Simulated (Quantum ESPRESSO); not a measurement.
## Ge: single-point calculation

- system: Ge (1 atom in the cell)
- method: Kohn-Sham DFT of a periodic cell, PBE, SSSP 1.3 efficiency PBE, no spin polarisation (Quantum ESPRESSO 7.5)

The structure derives from a Materials Project entry.

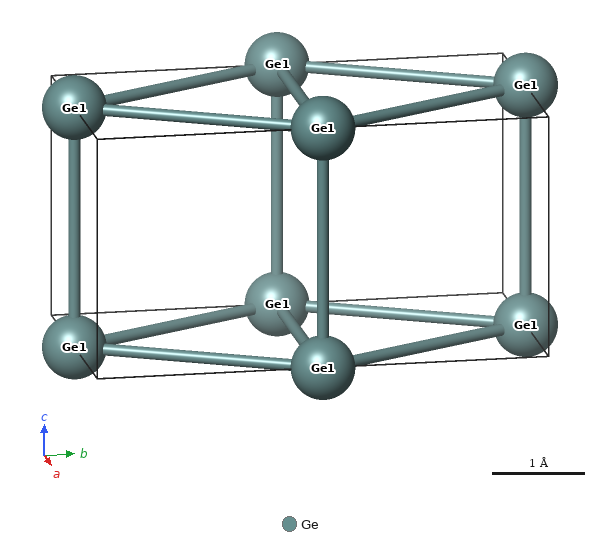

The structure (ball-and-stick view of the cell 2 times as large as that of the calculation, set on its symmetry axes, seen slightly off an axis; atoms are numbered from 1 in the order of the input). Near neighbours in the crystal (not all of them lie inside the picture): Ge has 8 Ge at 2.68 to 2.83 Å.

**Key numbers**

```csv
quantity,value
outcome,converged
space group (tolerance 0.01 Å),Cmmm (65)
electrons treated,14
free energy,−2906.5866 eV
Fermi energy,11.516 eV
gap on the k-point mesh,none (metallic)
pressure,5.85 GPa
largest force (length of the vector),under 0.001 eV/Å
hardware,"1 thread of Arm Neoverse N1, 24 GiB of memory available, shared host"
wall time,37 s
peak memory,0.12 GiB
```

**Input**
```
&CONTROL
  calculation = 'scf'
  prefix = 'pwscf'
  outdir = './tmp'
  pseudo_dir = './pseudo'
  tprnfor = .true.
  tstress = .true.
  disk_io = 'nowf'
/
&SYSTEM
  ibrav = 0
  nat = 1
  ntyp = 1
  ecutwfc = 55
  ecutrho = 440
  nbnd = 13
  occupations = 'smearing'
  smearing = 'fd'
  degauss = 0.00367493
/
&ELECTRONS
  conv_thr = 2d-10
  electron_maxstep = 120
  mixing_beta = 0.5
/
ATOMIC_SPECIES
Ge    72.6300 ge_pbe_v1.4.uspp.F.UPF
CELL_PARAMETERS angstrom
   1.3412630400   -2.4964953600    0.0000000000
   1.3412630400    2.4964953600    0.0000000000
   0.0000000000    0.0000000000    2.6982310000
ATOMIC_POSITIONS crystal
Ge     0.5000000000    0.5000000000    0.0000000000
K_POINTS automatic
11 11 10 0 0 0
```

Command:
```bash
OMP_NUM_THREADS=1 pw.x -in pw.in > pw.out
```

**Log**
```
This program is part of the open-source Quantum ESPRESSO suite
     for quantum simulation of materials; please cite
         "P. Giannozzi et al., J. Phys.:Condens. Matter 21 395502 (2009);
         "P. Giannozzi et al., J. Phys.:Condens. Matter 29 465901 (2017);
         "P. Giannozzi et al., J. Chem. Phys. 152 154105 (2020);
          URL
     in publications or presentations arising from this work. More details at

     Message from routine setup:
     using ibrav=0 with symmetry is DISCOURAGED, use correct ibrav instead

     G-vector sticks info
     --------------------
     sticks:   dense  smooth     PW     G-vecs:    dense   smooth      PW
     Sum         831     413    143                18981     6669    1337

     Using Slab Decomposition

     bravais-lattice index     =            0
     lattice parameter (alat)  =       5.3555  a.u.
     unit-cell volume          =     121.9412 (a.u.)^3
     number of atoms/cell      =            1
     number of atomic types    =            1
     number of electrons       =        14.00
     number of Kohn-Sham states=           13
     kinetic-energy cutoff     =      55.0000  Ry
     charge density cutoff     =     440.0000  Ry
     scf convergence threshold =      2.0E-10
     mixing beta               =       0.5000
     number of iterations used =            8  plain     mixing
     Exchange-correlation=  SLA  PW   PBX  PBC
                           (   1   4   3   4   0   0   0)

     celldm(1)=   5.355457  celldm(2)=   0.000000  celldm(3)=   0.000000
     celldm(4)=   0.000000  celldm(5)=   0.000000  celldm(6)=   0.000000

     crystal axes: (cart. coord. in units of alat)
               a(1) = (   0.473278  -0.880913   0.000000 )
               a(2) = (   0.473278   0.880913   0.000000 )
               a(3) = (   0.000000   0.000000   0.952098 )

     reciprocal axes: (cart. coord. in units 2 pi/alat)
               b(1) = (  1.056462 -0.567593  0.000000 )
               b(2) = (  1.056462  0.567593 -0.000000 )
               b(3) = ( -0.000000  0.000000  1.050313 )

     PseudoPot. # 1 for Ge read from file:
     ge_pbe_v1.4.uspp.F.UPF
     Pseudo is Ultrasoft + core correction, Zval = 14.0
     Generated by new atomic code, or converted to UPF format
     Using radial grid of  873 points,  6 beta functions with:
                l(1) =   0
                l(2) =   0
                l(3) =   1
                l(4) =   1
                l(5) =   2
                l(6) =   2
     Q(r) pseudized with  8 coefficients,  rinner =    1.400   1.400   1.400
                                                       1.400   1.400

     atomic species   valence    mass     pseudopotential
     Ge               14.00    72.63000     Ge( 1.00)

      8 Sym. Ops., with inversion, found

   Cartesian axes

     site n.     atom                  positions (alat units)
         1        Ge     tau(   1) = (   0.4732780   0.0000000   0.0000000  )

     number of k points=   216  Fermi-Dirac smearing, width (Ry)=  0.0037

     Number of k-points >= 100: set verbosity='high' to print them.

     Dense  grid:    18981 G-vectors     FFT dimensions: (  36,  36,  36)

     Smooth grid:     6669 G-vectors     FFT dimensions: (  25,  25,  25)

     Check: negative core charge=   -0.000001

     Initial potential from superposition of free atoms

     starting charge      13.9991, renormalised to      14.0000
     Starting wfcs are    9 randomized atomic wfcs +    4 random wfcs

     Self-consistent Calculation

     iteration #  1     ecut=    55.00 Ry     beta= 0.50
     Davidson diagonalization with overlap
     ethr =  1.00E-02,  avg # of iterations =  4.6

     Threshold (ethr) on eigenvalues was too large:
     Diagonalizing with lowered threshold

     Davidson diagonalization with overlap
     ethr =  2.53E-05,  avg # of iterations =  3.6

     total energy              =    -213.62983613 Ry
     estimated scf accuracy    <       0.00359812 Ry

     iteration #  2     ecut=    55.00 Ry     beta= 0.50
     Davidson diagonalization with overlap
     ethr =  2.57E-05,  avg # of iterations =  1.0

     total energy              =    -213.63015409 Ry
     estimated scf accuracy    <       0.00058078 Ry

     iteration #  3     ecut=    55.00 Ry     beta= 0.50
     Davidson diagonalization with overlap
     ethr =  4.15E-06,  avg # of iterations =  1.2

     total energy              =    -213.63017657 Ry
     estimated scf accuracy    <       0.00005636 Ry

     iteration #  4     ecut=    55.00 Ry     beta= 0.50
     Davidson diagonalization with overlap
     ethr =  4.03E-07,  avg # of iterations =  1.1

     total energy              =    -213.63017814 Ry
     estimated scf accuracy    <       0.00000048 Ry

     iteration #  5     ecut=    55.00 Ry     beta= 0.50
     Davidson diagonalization with overlap
     ethr =  3.43E-09,  avg # of iterations =  2.7

     total energy              =    -213.63017825 Ry
     estimated scf accuracy    <       0.00000003 Ry

     iteration #  6     ecut=    55.00 Ry     beta= 0.50
     Davidson diagonalization with overlap
     ethr =  2.31E-10,  avg # of iterations =  2.0

     total energy              =    -213.63017827 Ry
     estimated scf accuracy    <          3.1E-09 Ry

     iteration #  7     ecut=    55.00 Ry     beta= 0.50
     Davidson diagonalization with overlap
     ethr =  2.18E-11,  avg # of iterations =  2.0

     End of self-consistent calculation

     Number of k-points >= 100: set verbosity='high' to print the bands.

     the Fermi energy is    11.5156 ev

!    total energy              =    -213.63017827 Ry
     estimated scf accuracy    <          7.7E-11 Ry
     smearing contrib. (-TS)   =      -0.00030590 Ry
     internal energy E=F+TS    =    -213.62987236 Ry

     The total energy is F=E-TS. E is the sum of the following terms:
     one-electron contribution =    -113.90377971 Ry
     hartree contribution      =      71.52868888 Ry
     xc contribution           =     -58.32007917 Ry
     ewald contribution        =    -112.93470237 Ry

     convergence has been achieved in   7 iterations

     Forces acting on atoms (cartesian axes, Ry/au):

     atom    1 type  1   force =     0.00000000    0.00000000    0.00000000

     Total force =     0.000000     Total SCF correction =     0.000000

     Computing stress (Cartesian axis) and pressure

          total   stress  (Ry/bohr**3)                   (kbar)     P=       58.48
   0.00086696  -0.00000000   0.00000000          127.53       -0.00        0.00
   0.00000000   0.00034204   0.00000000            0.00       50.32        0.00
   0.00000000   0.00000000  -0.00001629            0.00        0.00       -2.40

=------------------------------------------------------------------------------=
   JOB DONE.
=------------------------------------------------------------------------------=
```

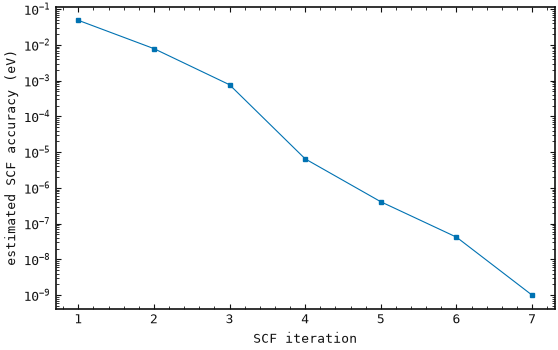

Convergence of the self-consistent field: estimated SCF accuracy against the iteration. The field takes 7 iterations in all.
